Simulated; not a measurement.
# GeS2: tests of the settings

This session on GeS2 sets out to see how the set of potentials moves the results.

Method: DFT PBE, scalar-relativistic, plane waves, PAW for the base; runs at other levels say so in their headings and inputs.

### Step 1. The structure to begin with

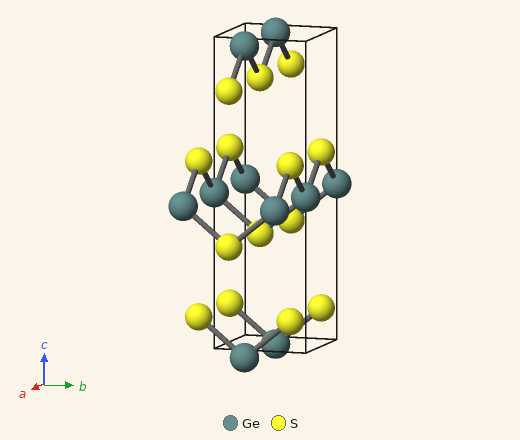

Start, viewed slightly off an axis; germanium teal, sulfur yellow. 2×1×1 cells are drawn. Atoms on the faces are drawn again on the opposite ones.

Coordinates:

```cif
data_structure
_symmetry_space_group_name_H-M 'P 1'
_symmetry_Int_Tables_number 1
_cell_length_a 3.4873
_cell_length_b 3.4873
_cell_length_c 11.3804
_cell_angle_alpha 90.000
_cell_angle_beta 90.000
_cell_angle_gamma 90.000
_cell_volume 138.40
loop_
_atom_site_label
_atom_site_type_symbol
_atom_site_fract_x
_atom_site_fract_y
_atom_site_fract_z
_atom_site_occupancy
Ge1 Ge 0.00000 0.00000 0.50000 1
Ge2 Ge 0.50000 0.50000 0.00000 1
S1 S 0.00000 0.50000 0.87654 1
S2 S 0.00000 0.50000 0.37654 1
S3 S 0.50000 0.00000 0.62346 1
S4 S 0.50000 0.00000 0.12346 1
```

Source of the structure: the Materials Project (structure only). It is taken as it stands there.

### Step 2. The base input

Contents of input.yaml:

```yaml
crystal:
  lattice:
    - [3.48734955, 0.0, 0.0]
    - [0.0, 3.48734955, 0.0]
    - [0.0, 0.0, 11.38042621]
  atoms:
    - { symbol: Ge, position: [0.0, 0.0, 0.5] }
    - { symbol: Ge, position: [0.5, 0.5, 0.0] }
    - { symbol: S, position: [0.0, 0.5, 0.87654366] }
    - { symbol: S, position: [0.0, 0.5, 0.37654366] }
    - { symbol: S, position: [0.5, 0.0, 0.62345634] }
    - { symbol: S, position: [0.5, 0.0, 0.12345634] }
basis:
  ecutwfc: 420
kpoints:
  mp_grid: { grid: [8, 8, 4] }
hamiltonian:
  xc: pbe
scf:
  occupations: { method: gaussian, width: 0.02 }
output:
  forces: true
  stress: true
  eigenvalues: true
  populations: true
  write_density: true
  write_potential: true
  elf: true
  volumetric_format: npy
```

Its results, from an earlier run: -2033.3083 eV/atom at zero smearing, pressure 2.52 GPa, largest force 0.314 eV/Å, gap on the mesh 1.13 eV, in 6 SCF cycles and 9.3 s.

### Step 3. Set of potentials: PAW (harder set)

Changes to input.yaml since step 2:

```diff
@@ -12,4 +12,3 @@
     - { symbol: S, position: [0.5, 0.0, 0.12345634] }
-basis:
-  ecutwfc: 420
+basis: {}
 kpoints:
@@ -18,2 +17,3 @@
   xc: pbe
+  pseudopotentials: { kind: paw, source: dft }
 scf:
@@ -24,6 +24 @@
   eigenvalues: true
-  populations: true
-  write_density: true
-  write_potential: true
-  elf: true
-  volumetric_format: npy
```

The run is started by

```
$ dft run input.yaml --threads 1 --pin off --max-ram 2560MiB --backend cpu --events-out ev --progress --plain --runs-dir out
```

Output, cut to the lines that bear on the results:

```text
Warning: RAYON_NUM_THREADS=1 ignored (pool sized by the plan → 1); use --threads N
[...]
Pseudopotentials: kind: paw
Pseudopotential: Ge, paw, valence charge 14, recommended cutoff 820 eV (normal), Ge.paw
Pseudopotential: S, paw, valence charge 6, recommended cutoff 510 eV (normal), S.paw
Functional definition: PBE
[...]
Crystal: 6 atoms, lattice volume = 138.404 Å³
Basis set: ecut = 820 eV, 7353 PW (Γ), exchange–correlation on 80×80×240 points (8 copies of the dense FFT grid, shifted against one another)
Bands: 32, of which v1, the nominal top of the filled ones, is band 26 counted from 1 (25 counted from 0)
Symmetry: 16 space group operations
Space group: P42/nmc (ITA 137), of the structure as read, at distance tolerance 5.2e-5 Å
k-points: 45 of 256
[...]
SCF iter   1: F=—  HF=-12208.625995 eV  |F-HF|=—  |Δ(HF+E_count)|=         —  Δρ=3.51e-2  dr2=1.91e0  ethr=3.10e-3  ⟨swp⟩=11.0  Hψ=9180  notcnv=0
[...]
SCF iter   9: F=-12208.128606 eV  HF=-12208.128606 eV  |F-HF|=3.50e-9  |Δ(HF+E_count)|=   1.47e-7  Δρ=2.84e-6  dr2=3.45e-8  ethr=1.92e-10  ⟨swp⟩=13.9  Hψ=9513  notcnv=0
[...]
SCF converged after 9 iterations
Free energy (F): -12208.128606 eV
[...]
E sigma→0 (E₀):  -12208.128606 eV
Fermi energy:    6.208785 eV
[...]
--- Forces (eV/Å), atoms counted from 1 ---
  atom   1  Ge     0.00000000     0.00000000     0.00000000
  atom   2  Ge     0.00000000     0.00000000     0.00000000
  atom   3  S      0.00000000     0.00000000    -0.31182363
  atom   4  S      0.00000000     0.00000000    -0.31182363
  atom   5  S      0.00000000     0.00000000     0.31182363
  atom   6  S      0.00000000     0.00000000     0.31182363
[...]
--- Stress (GPa, compression-positive) ---
        2.229375       0.000000       0.000000
        0.000000       2.229375       0.000000
        0.000000       0.000000       3.068603
  P = ⅓ Tr σ = 2.5091 GPa (25.091 kbar)
--- Band table (eV; the first three rows and the last of 45) ---
[...]
```

It took 28 s on 1 thread of Intel Xeon Platinum 8488C (Sapphire Rapids), shared host; peak memory 0.83 GiB.

This run gives -2034.6881 eV/atom at zero smearing, pressure 2.51 GPa, largest force 0.312 eV/Å and a gap of 1.14 eV on the mesh.

### Step 4. Set of potentials set to norm-conserving potentials

Changes to input.yaml since step 3:

```diff
@@ -17,3 +17,3 @@
   xc: pbe
-  pseudopotentials: { kind: paw, source: dft }
+  pseudopotentials: { kind: nc }
 scf:
```

The run is started by

```
$ dft run input.yaml --threads 1 --pin off --max-ram 2560MiB --backend cpu --events-out ev --progress --plain --runs-dir out
```

Output, cut to the lines that bear on the results:

```text
Warning: RAYON_NUM_THREADS=1 ignored (pool sized by the plan → 1); use --threads N
[...]
Pseudopotentials: kind: nc
Pseudopotential: Ge, nc, valence charge 14, recommended cutoff 1061.244064 eV (normal), Ge.nc.paw
Pseudopotential: S, nc, valence charge 6, recommended cutoff 770 eV (normal), S.nc.paw (PseudoDojo's, or run here from an input of PseudoDojo's: the run reads no file of this project's for it)
[... 1 set-up line as earlier in the session ...]
[...]
Crystal: 6 atoms, lattice volume = 138.404 Å³
Basis set: ecut = 1061.244064 eV, 10849 PW (Γ), exchange–correlation on 80×80×250 points (8 copies of the dense FFT grid, shifted against one another)
Bands: 32, of which v1, the nominal top of the filled ones, is band 26 counted from 1 (25 counted from 0)
[... 2 set-up lines as earlier in the session ...]
k-points: 45 of 256
[...]
SCF iter   1: F=—  HF=-6060.946166 eV  |F-HF|=—  |Δ(HF+E_count)|=         —  Δρ=3.65e-2  dr2=2.02e0  ethr=3.10e-3  ⟨swp⟩=9.9  Hψ=8016  notcnv=0
[...]
SCF iter   9: F=-6060.426584 eV  HF=-6060.426584 eV  |F-HF|=8.86e-9  |Δ(HF+E_count)|=   1.65e-7  Δρ=1.40e-6  dr2=3.45e-9  ethr=1.07e-10  ⟨swp⟩=3.1  Hψ=5175  notcnv=0
[...]
SCF converged after 9 iterations
Free energy (F): -6060.426584 eV
[...]
E sigma→0 (E₀):  -6060.426584 eV
Fermi energy:    6.072971 eV
[...]
--- Forces (eV/Å), atoms counted from 1 ---
  atom   1  Ge     0.00000000     0.00000000     0.00000000
  atom   2  Ge     0.00000000     0.00000000     0.00000000
  atom   3  S      0.00000000     0.00000000    -0.30843243
  atom   4  S      0.00000000     0.00000000    -0.30843243
  atom   5  S      0.00000000     0.00000000     0.30843243
  atom   6  S      0.00000000     0.00000000     0.30843243
[...]
--- Stress (GPa, compression-positive) ---
        2.185742       0.000000       0.000000
        0.000000       2.185742       0.000000
        0.000000       0.000000       3.038383
  P = ⅓ Tr σ = 2.4700 GPa (24.700 kbar)
--- Band table (eV; the first three rows and the last of 45) ---
[...]
```

Wall time 34 s (1 thread of Intel Xeon Platinum 8488C (Sapphire Rapids), shared host); peak memory 0.85 GiB.

Result: -1010.0711 eV/atom at zero smearing, pressure 2.47 GPa, largest force 0.308 eV/Å and a gap of 1.13 eV on the mesh.

### Step 5. Summary: the set of potentials

The atoms stay where they are; pressure is positive in compression.

```tsv
set of potentials	cutoff (eV)	gap on the mesh (eV)	pressure (GPa)	largest force (eV/Å)	CPU time	time against the first
PAW (default set)	420	1.13	2.5	0.314	9.3 s	1
PAW (harder set)	820	1.14	2.5	0.312	28 s	3.1
norm-conserving potentials	1061	1.13	2.5	0.308	34 s	3.7
```

The times were taken beside other jobs on the same host; read them as orders of magnitude.

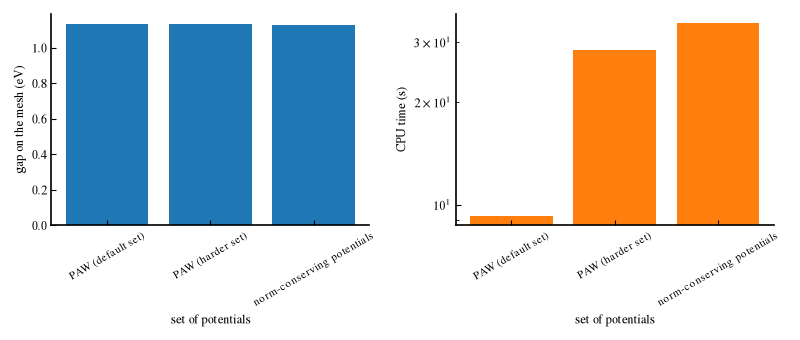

Gap and cost of each run.

### Step 6. Results

| quantity | value |
| --- | --- |
| gap on the mesh (eV) by set of potentials | PAW (default set): 1.13; PAW (harder set): 1.14; norm-conserving potentials: 1.13 |

What this shows: The gap on the mesh stays at 1.13 eV. The sets of potentials differ by 0.0 GPa in pressure; their total energies have different zeros and cannot be compared. The listed cell is far from this method's equilibrium (2.5 GPa, forces up to 0.31 eV/Å), so its values are not those of the relaxed crystal.
